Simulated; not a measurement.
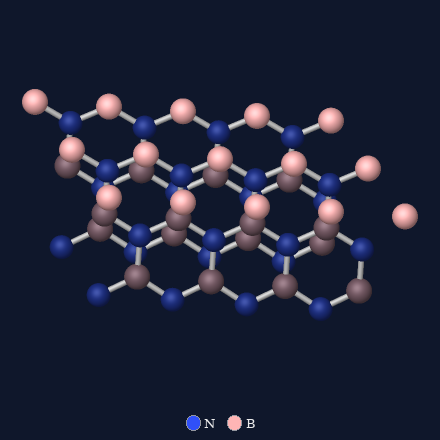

The system is CO on a BN(101) slab cut from the R3m phase, its upper half relaxed before the scan (12 atoms of substrate and one adsorbate in a 2 × 1 cell); the picture shows it without the atoms that are moved over the map. 
- CO (O end down) is moved over the surface cell at a fixed height above a rigid substrate; the origin of the map has the adsorbate above B11; the height is held at 3.40 Å.
- Places are given modulo a cell vector. The map is drawn in real space over the plane of the surface.
- Grid: 4 × 4 points.
- Places are given in fractions of the 1 × 1 surface cell.
- Energies: meV, counted from the lowest grid point.
- At a fixed height the lowest place need not be the adsorption site.
- All numbers below come from an electronic-structure code, DFT PBE+D3(BJ), scalar-relativistic, plane waves, PAW. Settings: cutoff 420 eV, k-mesh 6×8×1, gaussian smearing 0.05 eV, no spin polarisation.

Range: position of O13 along the first surface vector from 0.00 to 0.75; position of O13 along the second surface vector from 0.00 to 0.75.

### What will the energy surface look like?

The lowest grid point is at (3/4, 2/4) of the cell vectors. The highest grid point, the top site over a surface B atom, (0/4, 0/4) of the cell vectors, lies 13.2 meV above the lowest.

```csv
"second ↓, first →",0/4,1/4,2/4,3/4
3/4,5.2,3.5,3.4,5.1
2/4,0.2,0.3,0.1,0.0
1/4,7.6,7.6,5.5,5.6
0/4,13.2,11.0,8.9,11.0
```

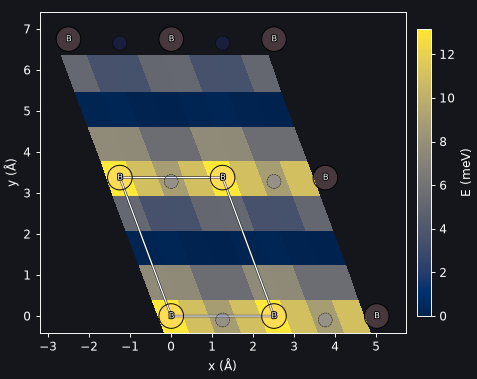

Drawn: one coloured cell a grid point, labelled circles for the atoms of the top layer and small ones for the second layer, the outline of one cell of the 2 × 2 shown.

Each point was launched as `dft run input.yaml --threads 1 --pin off --max-ram 3072MiB --backend cpu --events-out ev --progress --plain --runs-dir out`. Time for the 16 points that were run: 20 min on 1 thread of Intel(R) Xeon(R) Platinum 8488C (Sapphire Rapids), on a shared host.

PAW datasets: the set soft_1.
